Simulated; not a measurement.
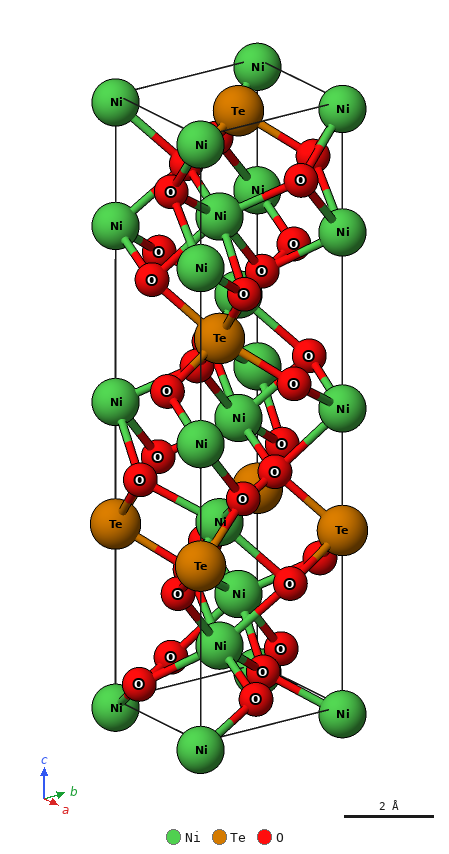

Structure drawing (ball-and-stick), viewed slightly off an axis. The conventional unit cell is outlined; an atom on or near a face, edge or corner is repeated at each equivalent position.

Its composition is Ni3TeO6. It belongs to space group R3 (No. 146) and has a rhombohedral (trigonal R) lattice. Cell content 9 Ni, 3 Te, 18 O; Z = 3. Counting atoms within bonding range gives coordination numbers of Ni 6, Te 6 and O 4.

The structure comes from a structure listed in the Materials Project. It was relaxed with the program, DFT PBE, scalar-relativistic, plane waves, PAW.

Cost: the PBE cell relaxation behind this (10 atoms in its input) took 4.7 min of wall time on 4 threads of Arm Neoverse V2, with a peak memory of 1.5 GiB. The host was shared with other jobs. The program was a development build.
